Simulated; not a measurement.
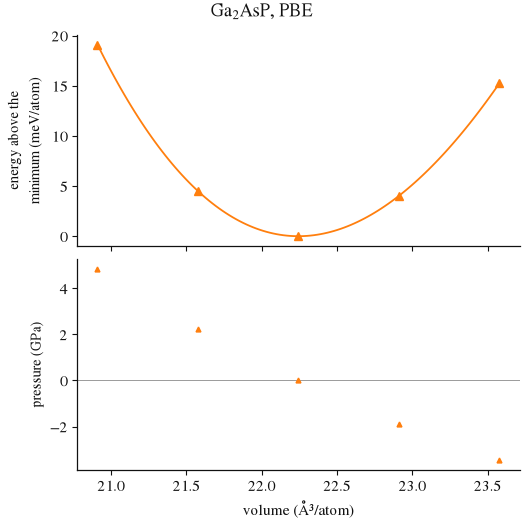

Method: third-order Birch-Murnaghan fit to density functional energies at scaled volumes of the given relaxed cell, shape and atoms relaxed at each volume; energies count from the fitted minimum; plane waves with PAW datasets, Γ-centred k mesh. Level: PBE, no spin polarisation.

| setting | value |
| --- | --- |
| wave cutoff | 420 eV |
| k mesh | 12×12×12 |
| occupations | Gaussian |
| smearing width | 0.02 eV |

Cell as given: a = 6.892 Å, b = 6.892 Å, c = 6.892 Å, α = 33.53°, β = 33.53°, γ = 33.53°; 4 atoms.

**Figure.** Energy above the minimum and pressure against volume for Ga₂AsP, space group R3m (No. 160).

A third-order Birch–Murnaghan fit gives V0 = 22.24 Å³/atom, B0 = 68.1 GPa and B′ = 4.7. The energy above the minimum is 19.1 meV/atom at volume 20.910 Å³/atom and 15.3 meV/atom at 23.579 Å³/atom; the lowest computed point is at volume 22.244 Å³/atom (0.0 meV/atom), and no other minimum shows among the points. The pressure falls from 4.86 GPa at volume 20.910 Å³/atom to −3.46 GPa at 23.579 Å³/atom, and changes sign near 22.24 Å³/atom.

Caveats: a crossing between the sampled k points may be missed.

Wall time of the runs with 4 atoms in the input, where recorded: PBE cell relaxation, 1.9 min on one thread of Arm Neoverse V1; PBE fixed-volume relaxation (4 runs), 2.8 to 3.3 min each on one thread of Intel Xeon at 2.7 GHz. Each time covers all that its run computed. The hosts were shared, so the times are rough. The program was a development build.
